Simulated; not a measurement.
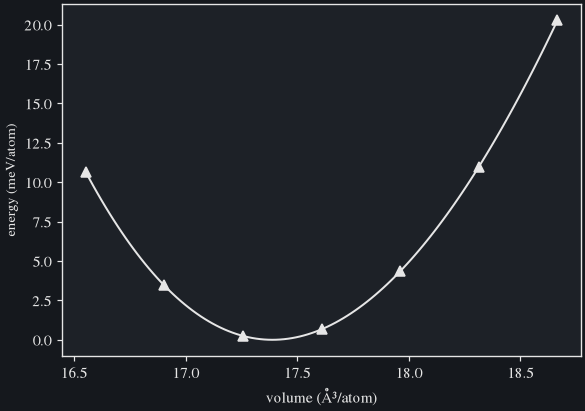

The picture above shows the energy against volume for MgS, space group Fm-3m (No. 225).

Structure:
```yaml
crystal:
  lattice:
    - [0.00000, 2.60165, 2.60165]
    - [2.60165, 0.00000, 2.60165]
    - [2.60165, 2.60165, 0.00000]
  atoms:
    - { symbol: S, position: [0.50000, 0.50000, 0.50000] }
    - { symbol: Mg, position: [0.00000, 0.00000, 0.00000] }
```

Calculation: all-electron LAPW DFT, no spin polarisation; energies at scaled volumes of the given cell, shape and fractions fixed, counted from the fit's minimum, third-order Birch-Murnaghan fit. Level: PBEsol.

```csv
setting,value
k mesh,9×9×9
occupations,Fermi–Dirac
smearing width,0.05 eV
potentials,"all electron LAPW, scalar relativistic"
program settings,basis error eV/atom 0.0005
```

This calculation gives: equilibrium volume 17.39 Å³/atom and bulk modulus 78.1 GPa.

Now Mg is replaced by Zr on all its sites, which gives ZrS in the same structure. How do these quantities change?

The equilibrium volume falls from 17.39 to 17.23 Å³/atom (−0.9 %) and the bulk modulus rises from 78.1 to 148.4 GPa (+90 %).

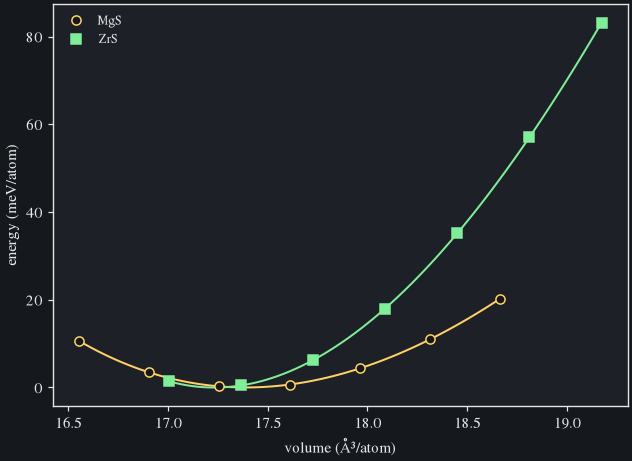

The two results together.

V0 and the bulk modulus come from third-order Birch–Murnaghan fits.

Cost: of two timed runs behind this (PBEsol equation of state; inputs of 2 atoms), the shorter needed 31 s of wall time and the longer 54 s, on one thread of Intel Xeon Platinum 8375C (Ice Lake). The hosts were shared, and the program was a development build.
